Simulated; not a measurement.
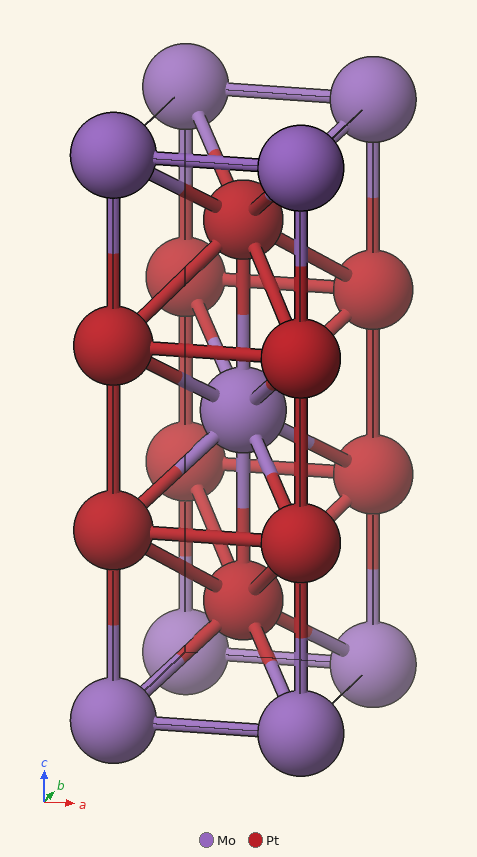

The crystal in a ball-and-stick representation, seen slightly off an axis. The lines enclose the conventional unit cell; boundary atoms appear with their images. Cell: a = 2.76 Å, b = 3.96 Å, c = 8.31 Å, α = 90.00°, β = 90.00°, γ = 90.00°.

Its origin is a structure as deposited in the Crystallography Open Database. Earlier steps of the study, as a rule a relaxation of our own, may have changed the cell and positions, so they can lie some per cent off the listed ones. It went into a calculation with the program.

In words:

Answer. Its composition is MoPt2. The lattice is body-centred orthorhombic and the space group Immm (No. 71). Cell content 2 Mo, 4 Pt; Z = 2. Around each Mo lie ten Pt and two Mo in a cuboctahedral arrangement (about 2.8 Å to Pt, 2.8 Å to Mo). The coordination shell of Pt holds seven Pt and five Mo in a cuboctahedral arrangement (about 2.7 to 2.8 Å to Pt, 2.8 Å to Mo). The bonds build a three-dimensional framework.

All computed values are from DFT r2SCAN, scalar-relativistic, plane waves, PAW. Settings: an energy cutoff of 500 eV, k-points about 0.15 Å⁻¹ apart, Gaussian smearing of 0.1 eV, no spin polarisation.

Predict the gap.

Answer. A metal: bands cross the Fermi level.

List the Bader charges.

Answer. Mo +1.09 e; Pt -0.54 e.

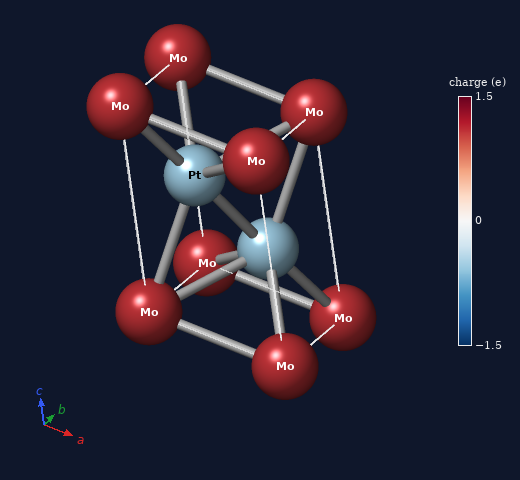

The atoms coloured by those charges. The run's cell of 3 atoms is drawn in a reduced setting, so axes and origin can differ from the first picture.

Is this the optimised geometry for these settings?

Answer. Yes. All forces vanish to within 0.01 eV/Å. The pressure is 0.0 GPa, close to zero.

A run of the r2SCAN single point behind this (3 atoms in its input) took 8 min (wall time) on one thread of Arm Neoverse V1, with a peak memory of 1.9 GiB. Launch command: `dft run input.yaml --threads 1 --pin off --max-ram 2560MiB --backend cpu --events-out ev --progress --plain --runs-dir out`. The host was shared, and the program was a development build.
